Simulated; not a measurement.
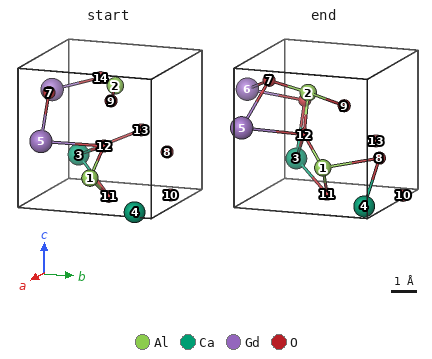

The structure of an amorphous cell of composition CaGdAlO4 (coarse preliminary run) before (left) and after (right) a relaxation, at one scale.

A ball-and-stick model of the cell of the calculation, seen slightly off an axis.

Method: DFT PBEsol, scalar-relativistic, plane waves, PAW. Set-up: plane-wave cutoff 420 eV; k-point mesh 1 × 1 × 1; occupations gaussian; smearing width 0.1 eV; collinear spin; atoms relaxed in a fixed cell; force threshold 0.3 eV/Å; at most 10 steps.

Question: Describe what moved and what it gained.

Answer: The relaxation stopped without meeting its thresholds, so the last structure isn't shown to be converged. It used up its limit of 10 steps. After 9 geometry steps the energy has fallen by 1461 meV per atom. The largest force component goes from 8.1 to 1.4 eV/Å. The largest move is that of O14, 1.08 Å along [2 −1 −3]. Largest moves by element: O 1.08 Å, Al 1.06 Å, Gd 0.88 Å, Ca 0.66 Å. The lattice vectors keep their values. Among the contacts that change: Gd6–O9 3.590 → 2.233 Å, Al2–O7 2.946 → 1.677 Å, Gd5–O9 3.343 → 2.082 Å, Ca4–O8 3.504 → 2.279 Å. New bonds form, among them: Al2–O12 (2.65 → 1.72 Å), Al2–O7 (2.95 → 1.68 Å), Ca3–O14 (3.24 → 2.38 Å), Ca3–O7 (3.79 → 2.84 Å). Bond angles that change, for instance: Al1–O12–Gd5 71.8° → 114.5°, O8–Gd6–O14 122.5° → 82.1°, O7–Gd6–O14 103.8° → 73.8°. The run took 7 s on 8 threads of Intel(R) Xeon(R) 6975P-C (Granite Rapids), on a shared host, peak memory 0.47 GiB.

Limits of the set-up: the periodic images lie only 5.8 Å apart, so the values are limited by the cell's size.
